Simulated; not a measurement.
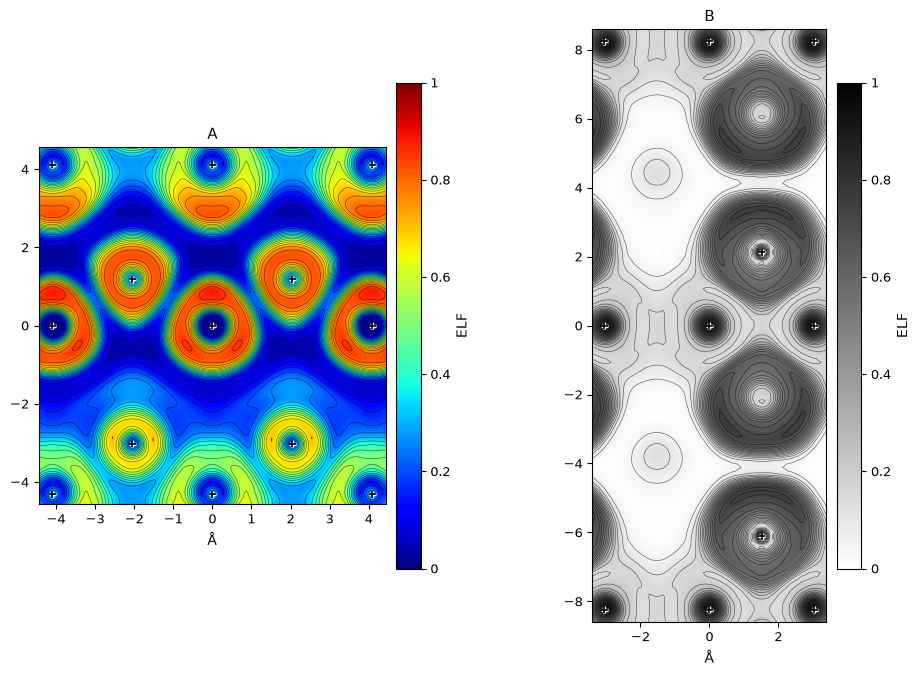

The electron localisation function of 2 systems, each on a plane through atoms (crosses mark nuclei in the plane).

Computed with an electronic-structure code, DFT PBEsol, scalar-relativistic, plane waves, PAW.

System 1: CsCu$_{2}$I$_{3}$, the (11̄0) plane of the conventional cell. Space group Cmcm; computed without spin polarisation.

```xyz
24
Lattice="10.0559 0.0000 0.0000 0.0000 13.0663 0.0000 0.0000 0.0000 6.0917" Properties=species:S:1:pos:R:3 pbc="T T T"
Cs    0.0000    8.6539    1.5229
Cs    5.0280    2.1208    1.5229
Cs    0.0000    4.4124    4.5688
Cs    5.0280   10.9455    4.5688
Cu    3.7252    6.5331    0.0000
Cu    8.7532    0.0000    0.0000
Cu    1.3027    0.0000    3.0458
Cu    6.3307    6.5331    3.0458
Cu    1.3027    0.0000    0.0000
Cu    6.3307    6.5331    0.0000
Cu    3.7252    6.5331    3.0458
Cu    8.7532    0.0000    3.0458
I     0.0000    1.6869    1.5229
I     5.0280    8.2200    1.5229
I     0.0000   11.3794    4.5688
I     5.0280    4.8463    4.5688
I     2.2405    5.0227    1.5229
I     7.2684   11.5558    1.5229
I     2.7875    1.5105    4.5688
I     7.8154    8.0436    4.5688
I     2.2405    8.0436    4.5688
I     7.2684    1.5105    4.5688
I     2.7875   11.5558    1.5229
I     7.8154    5.0227    1.5229
```

System 2: LaAsRuO, the (100) plane of the conventional cell. Space group P4/nmm; a generated structure, not necessarily the stable one; computed without spin polarisation.

**Which map belongs to which system?**

Panel A is system 2, LaAsRuO: the plane holds La, As, Ru and O. La–O (2.37 Å): the ELF is about 0.30 at the midpoint; no localised pair shows between them. Panel B is system 1, CsCu$_{2}$I$_{3}$: the plane holds Cu and I. Cu–I (2.62 Å): the ELF is about 0.50 at the midpoint.

Cost: of two timed runs behind this (PBEsol cell relaxation; inputs of 8 to 12 atoms), the shorter took 74 s of wall time and the longer 75 s, on 4 to 8 threads of AMD EPYC 9R45 (Zen 5) or Intel Xeon Platinum 8259CL (Skylake/Cascade Lake). Launch command of the longer: `dft run input.yaml --threads 8 --pin off --max-ram 22528MiB --backend cpu --events-out ev --progress --plain --runs-dir out`. The hosts were shared with other jobs. The program was a development build.
